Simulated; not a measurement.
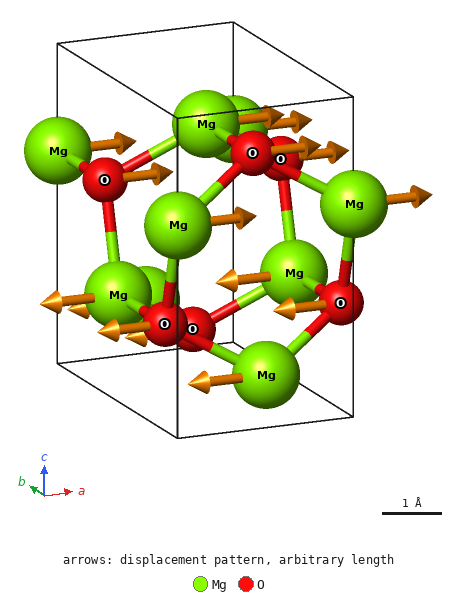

One vibrational mode of a crystal of MgO at the zone centre of a doubled cell. The orange arrows give the relative displacements of the atoms. A ball-and-stick model of the cell of the calculation, seen slightly off an axis.

Theory: DFT PBE, scalar-relativistic, plane waves, PAW.

The input:
```yaml
crystal:
  lattice:
    - [-3.315086756, 0.0, 0.0]
    - [0.0, 0.0, -5.1181270432]
    - [0.0, -5.7418986928, 0.0]
  atoms:
    - { symbol: Mg, position: [0.5, 0.9938167577, 0.1666666667] }
    - { symbol: Mg, position: [0.0, 0.9938167577, 0.6666666667] }
    - { symbol: Mg, position: [0.0, 0.4938167577, 0.3333333333] }
    - { symbol: Mg, position: [0.5, 0.4938167577, 0.8333333333] }
    - { symbol: O, position: [0.5, 0.6015832423, 0.1666666667] }
    - { symbol: O, position: [0.0, 0.6015832423, 0.6666666667] }
    - { symbol: O, position: [0.0, 0.1015832423, 0.3333333333] }
    - { symbol: O, position: [0.5, 0.1015832423, 0.8333333333] }
basis:
  ecutwfc: 420
kpoints:
  mp_grid: { grid: [8, 6, 4] }
hamiltonian:
  xc: pbe
scf:
  occupations: { method: gaussian, width: 0.05 }
output:
  eigenvalues: true
phonons:
  method: fd
  supercell: [1, 1, 1]
  amplitude: 0.02
  eigenvectors: true
  dielectric: false
```

Launched with:
```bash
dft run input.yaml --threads 2 --pin off --max-ram 5120MiB --backend cpu --events-out ev --progress --plain --runs-dir out
```

Frequencies are those without the non-analytic (LO–TO) term.

> Give the character and frequency of this mode.

This is a non-degenerate mode at 4.51 THz, the lowest level (the three translations aside). All motion is along a of the drawn cell; atoms of one kind move against one another, with no net shift of any sublattice; it mainly bends the Mg–O bonds; the kinetic energy is shared as Mg 62 %, O 38 %. It changes sign from one half of the doubled cell to the other: it belongs to the zone boundary, q = (0, 1/2, 0) in the reciprocal vectors of the undoubled cell.

The PBE phonon run behind this took 63 s of wall time on 2 threads of Intel Xeon Platinum 8488C (Sapphire Rapids), with a peak memory of 0.62 GiB. The host was shared, and the program was a development build.
